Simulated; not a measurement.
Structure data:

```yaml
crystal:
  lattice:
    - [2.97340, 0.00000, 0.00000]
    - [-1.48670, 2.57504, 0.00000]
    - [0.00000, 0.00000, 17.10000]
  atoms:
    - { symbol: Cr, position: [0.66667, 0.33333, 0.83333] }
    - { symbol: Cu, position: [0.00000, 0.00000, 0.00000] }
    - { symbol: O, position: [0.33333, 0.66667, 0.77459] }
    - { symbol: O, position: [0.00000, 0.00000, 0.89208] }
    - { symbol: Cr, position: [0.33333, 0.66667, 0.16667] }
    - { symbol: Cu, position: [0.66667, 0.33333, 0.33333] }
    - { symbol: O, position: [0.00000, 0.00000, 0.10792] }
    - { symbol: O, position: [0.66667, 0.33333, 0.22541] }
    - { symbol: Cr, position: [0.00000, 0.00000, 0.50000] }
    - { symbol: Cu, position: [0.33333, 0.66667, 0.66667] }
    - { symbol: O, position: [0.66667, 0.33333, 0.44125] }
    - { symbol: O, position: [0.33333, 0.66667, 0.55875] }
```

> Summarise the structure in words.

The solid is CrCuO2. Space group R-3m (No. 166), lattice rhombohedral (trigonal R). In terms of structure types, this is delafossite (3R) type. With Z = 3, the cell contains 3 Cr, 3 Cu, 6 O. The Cr atoms are each bonded to six O in a distorted octahedral arrangement at 1.99 Å. The Cu atoms are each bonded to two O in a linear arrangement at 1.85 Å. Around each O lie three Cr and one Cu in a distorted tetrahedral arrangement (1.99 Å to Cr, 1.85 Å to Cu). Some metal-metal contacts may not be counted. The bonds build a three-dimensional framework.

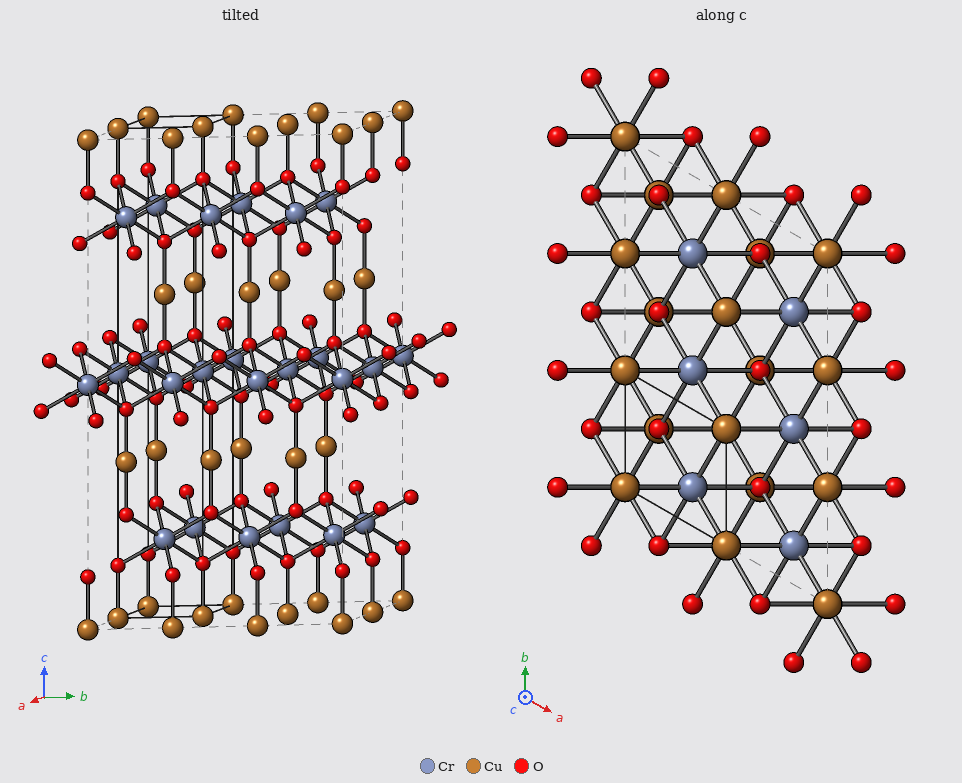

The figure gives a ball-and-stick picture of the atoms, viewed slightly off an axis and along the c axis. Shown are 2×3×1 repeats of the conventional unit cell, one of them outlined in solid lines. Some neighbours outside the box are added. Colours: chromium light blue, copper orange, oxygen red.

The initial geometry was a structure as deposited in the Crystallography Open Database. Earlier steps of the study may have refined or changed the cell and positions. It was set up as input for a calculation with the program.

The run behind this (4 atoms in its input) lasted 8.3 min of wall time on one thread (processor not recorded). The program was a development build.
